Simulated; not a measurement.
```
CELL_PARAMETERS angstrom
3.71165 0.00000 0.00000
0.00000 3.71165 0.00000
0.00000 0.00000 3.71165
ATOMIC_POSITIONS crystal
Fe 0.00000 0.00000 0.00000
Fe 0.50000 0.50000 0.00000
Fe 0.50000 0.00000 0.50000
Fe 0.00000 0.50000 0.50000
```

Space group Fm-3m; a structure from a database of computed crystals, not necessarily the ambient phase; changed on purpose from its base cell (volume × 1.06); computed pressure about −9 GPa in this cell; spin-polarised.

The calculation used an electronic-structure code, DFT PBE, scalar-relativistic, plane waves, PAW.

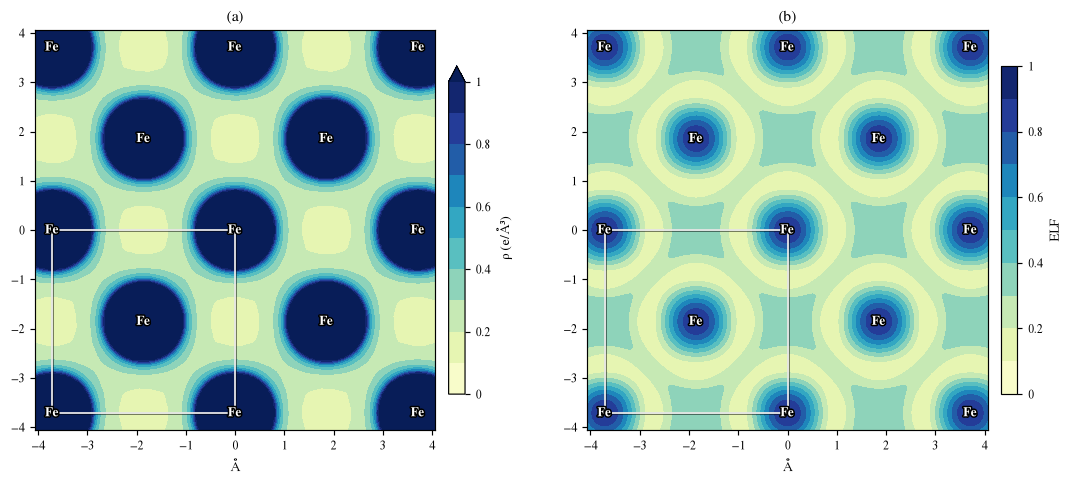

Fe. (a) valence electron density; (b) ELF on the (100) plane of the conventional cell.

Core electrons are frozen (PAW), and the valence fields are smoothed inside the atomic spheres.

**What do the fields say about this system?**

- Atoms in the plane: Fe.
- Fe–Fe (2.62 Å): the density is about 0.27 e/Å³ at the midpoint; the ELF is about 0.25 at the midpoint (no localised pair shows between them).
- Between the atoms the lowest density in this plane is 0.17 e/Å³.
- The features right at Fe lie inside the PAW spheres, where the map follows smoothed inner orbitals and isn't to be read closely.

Timing: the PBE single point behind this needed 9.4 s of wall time on one thread of Arm Neoverse V1. Command: `dft run input.yaml --threads 1 --pin off --max-ram 2560MiB --backend cpu --events-out ev --progress --plain --runs-dir out`. The host was shared, and the program was a development build.
